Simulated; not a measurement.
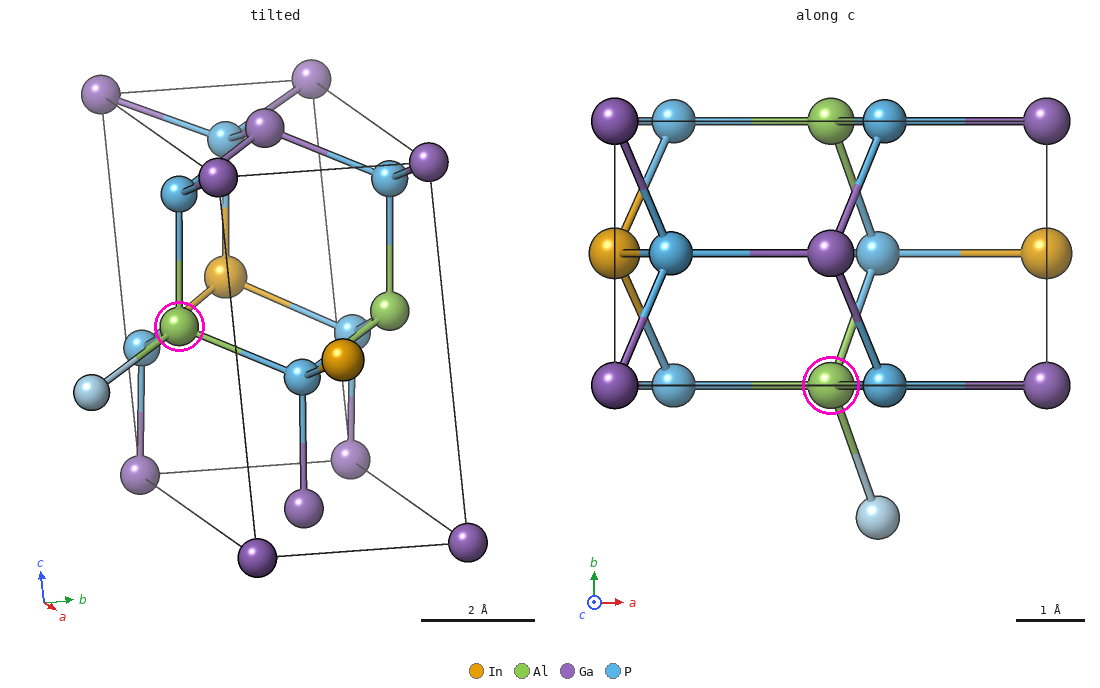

Structure drawing (ball-and-stick), viewed slightly off an axis and along the c axis. One conventional unit cell is framed, with atoms on its boundary repeated. The neighbours of the ringed atom that lie outside the box are added in fainter colours.

The lattice constants are a = 6.826 Å, b = 3.936 Å, c = 6.837 Å, α = 90.00°, β = 109.46°, γ = 90.00°.

Pairs joined by sticks: Al–P up to 2.96 Å, Ga–P up to 2.98 Å, In–P up to 3.16 Å (cut-off distances).

Question: Determine the stoichiometry.

Answer: AlInGa$_{2}$P$_{4}$. The cell holds 1 Al, 1 In, 2 Ga, 4 P, counting shared atoms by their share.

Question: What is the environment of the ringed atom?

Answer: It is the only aluminium atom in the cell, bonded to four P in a tetrahedral arrangement at about 2.3 to 2.4 Å.

Question: What is the Hermann-Mauguin symbol of the space group?

Answer: Pm (No. 6).

Question: What is the topology of the bonding, in broad terms?

Answer: The bonds build a three-dimensional framework.

The initial geometry was a structure listed in the Materials Project, with elements exchanged, so it need not be a known form of the compound. Atoms and cell were optimised with the program, DFT r2SCAN, scalar-relativistic, plane waves, PAW.

Timing: the r2SCAN cell relaxation behind this (16 atoms in its input) took 13 min (wall time) on 2 threads of virtual AMD Turin (Zen 5), with a peak memory of 2.8 GiB. Command: `dft run input.yaml --threads 2 --pin off --max-ram 5120MiB --backend cpu --events-out ev --progress --plain --runs-dir out`. The host was shared, so the time is rough. The program was a development build.
